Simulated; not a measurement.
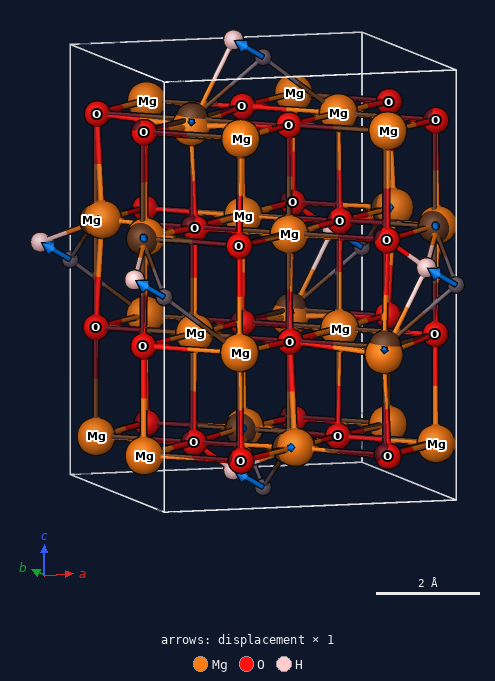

A relaxation of a defect cell of composition Mg$_{8}$HO$_{8}$ (cell charge +1). The starting structure is drawn faded, the final one solid; blue arrows show the displacements, at their true length.

Style: ball-and-stick. Shown: the larger cell on standard axes (2 times the calculation's cell) (origin shifted), slightly off an axis.

Case: H interstitial, charge +1, atoms relaxed.

Theory: DFT PBEsol, scalar-relativistic, plane waves, PAW.

Input file:
```yaml
crystal:
  lattice:
    - [-4.2140464022, 0.0, 4.2140464022]
    - [-4.2140464022, -4.2140464022, 0.0]
    - [0.0, -4.2140464022, 4.2140464022]
  atoms:
    - { symbol: Mg, position: [0.0, 0.5, 0.5] }
    - { symbol: Mg, position: [0.0, 0.0, 0.5] }
    - { symbol: Mg, position: [0.0, 0.5, 0.0] }
    - { symbol: Mg, position: [0.0, 0.0, 0.0] }
    - { symbol: Mg, position: [0.5, 0.5, 0.5] }
    - { symbol: Mg, position: [0.5, 0.0, 0.5] }
    - { symbol: Mg, position: [0.5, 0.5, 0.0] }
    - { symbol: Mg, position: [0.5, 0.0, 0.0] }
    - { symbol: O, position: [0.25, 0.75, 0.25] }
    - { symbol: O, position: [0.25, 0.25, 0.25] }
    - { symbol: O, position: [0.25, 0.75, 0.75] }
    - { symbol: O, position: [0.25, 0.25, 0.75] }
    - { symbol: O, position: [0.75, 0.75, 0.25] }
    - { symbol: O, position: [0.75, 0.25, 0.25] }
    - { symbol: O, position: [0.75, 0.75, 0.75] }
    - { symbol: O, position: [0.75, 0.25, 0.75] }
    - { symbol: H, position: [0.1189039606, 0.6319761096, 0.139879525] }
total_charge: 1
basis:
  ecutwfc: 420
  xc_grid: 2
kpoints:
  mp_grid: { grid: [2, 2, 2], shift: [0.0, 0.0, 0.0] }
hamiltonian:
  xc: pbesol
scf:
  occupations: { method: gaussian, width: 0.02 }
output:
  forces: true
  stress: false
  eigenvalues: true
  write_density: true
  write_potential: true
  elf: true
  volumetric_format: npy
relax:
  adjacent_minimum: "off"
  f_tol: 0.02
  max_steps: 60
```

Run as
```bash
dft run input.yaml --threads 4 --pin off --max-ram 10240MiB --backend cpu --events-out ev --progress --plain --runs-dir out
```

**Which element moves most?**

Hydrogen: up to 0.71 Å, against 0.17 Å for magnesium.

**What happened in the run?**

The largest move is that of H17, 0.71 Å along [−2 0 1]. By element the largest moves are H 0.71 Å, Mg 0.17 Å, O 0.09 Å. The cell doesn't change. Among the contacts that change: O9–H17 1.749 → 0.989 Å, Mg3–H17 1.902 → 2.624 Å, Mg1–Mg4 2.980 → 2.730 Å, Mg1–O9 2.107 → 2.242 Å. New near contacts form, among them: O9–H17 (1.75 → 0.99 Å). Near contacts open, among them: Mg3–H17 (1.90 → 2.62 Å). Among the angles between lasting bonds that change: Mg4–H17–Mg7 109.4° → 118.2°, Mg4–O11–Mg7 90.0° → 98.6°, Mg1–O15–Mg7 90.0° → 82.7°. After 8 accepted moves (9 points after the start) the energy has fallen by 2.011 eV per cell of the calculation. Largest force component: 1.8 eV/Å at the start, 0.0024 eV/Å at the end. 1 step only repeated the SCF at the same geometry.

Limits of the set-up: the periodic images lie only 6.0 Å apart, so the values are limited by the cell's size; the cell is charged, on a uniform background, and energies carry no finite-size correction.

The PBEsol relaxation behind this (17 atoms in its input) took 16 s of wall time on 4 threads of virtual AMD Turin (Zen 5), with a peak memory of 0.62 GiB. The host was shared, so the time is rough. The program was a development build.
